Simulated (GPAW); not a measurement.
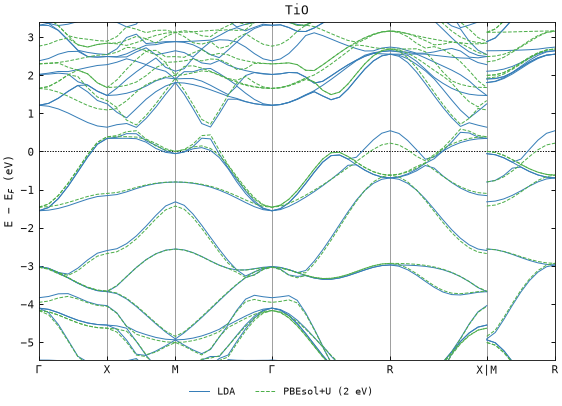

Band structures of TiO, space group Pm-3m, 6 atoms in the cell (cubic a = 4.087 Å), by two methods on the same cell. Each is counted from its own Fermi level.

What changes from one method to the other?

Answer. Both give a metal. Levels within 1 eV of the Fermi level in either run differ by 0.09 eV on average and by 0.45 eV at most (at X).

Settings. LDA: the program's PAW data sets (release 1.2.1) made for this functional, no spin polarisation, no spin-orbit coupling, 5×5×5 k mesh, 800 eV cutoff, Fermi-Dirac smearing of 0.05 eV (GPAW). PBEsol+U (2 eV): Ti d U = 2 eV, PAW data sets generated in the run's folder for this functional, no spin polarisation, no spin-orbit coupling, 7×7×7 k mesh, 800 eV cutoff, Fermi-Dirac smearing of 0.05 eV (GPAW).

Bands are joined in order of energy. The cell is at −4 GPa in PBEsol+U (2 eV) and −13 GPa in LDA. The cell comes from a database of computed structures, and whether it is the stable form of this composition wasn't checked. PBEsol+U (2 eV): u without spin polarisation on a metal has little footing. LDA: semilocal functionals often make such compounds metallic where correlation or magnetic order opens a gap, which also shifts bond lengths. LDA: the k mesh is thin for a metal, so its Fermi level is uncertain.

Wall times with 6 atoms in the input: PBEsol+U band structure, 2.8 min on one thread of AMD EPYC 7R43 (Zen 3); LDA band structure, 2.9 min on one thread of Arm Neoverse V1. The times give a sense of scale, and aren't a controlled comparison. The hosts were shared with other jobs, which can slow a run.
